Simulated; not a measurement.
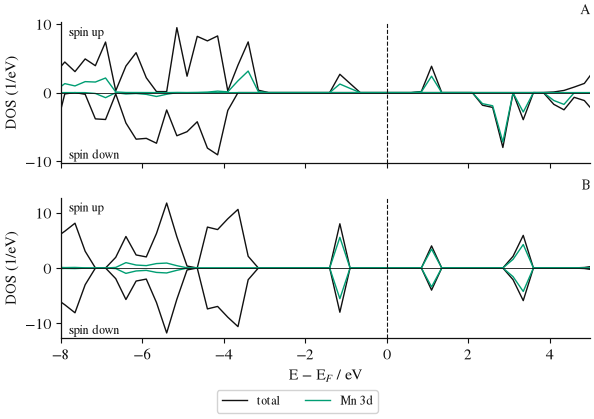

Spin-resolved densities of states of Cs₂KMnF₆, space group I4/mmm, 10 atoms in the cell, in two magnetic states on the same cell (spin down negative; each from its own Fermi level; a run without spin polarisation is drawn as two equal halves). Computed with an electronic-structure code: DFT with PBE, PAW plane waves, Ueff = 4.04 eV on Mn d, spin-polarised, 4×4×4 k mesh, 420 eV cutoff.

Q: Which panel is which state: non-magnetic and ferromagnetic?

A: A is ferromagnetic (net moment 4.0 μB, local moments 4.1 μB in all, gap 1.86 eV); B is non-magnetic (gap 2.05 eV). Unequal spin channels mark a net moment; equal ones mean that moments cancel or are absent.

Q: Which of these states is lowest in energy?

A: The ferromagnetic one; the non-magnetic state lies 222 meV an atom higher. Other orders weren't compared here.

The atoms aren't at rest in this cell (largest force 2.2 eV/Å), so the relaxed material can differ.

Cost: of two timed runs behind this (inputs of 10 atoms), the shorter took 55 s of wall time and the longer 1.9 min, on 2 threads (processor not recorded). The program was a development build.
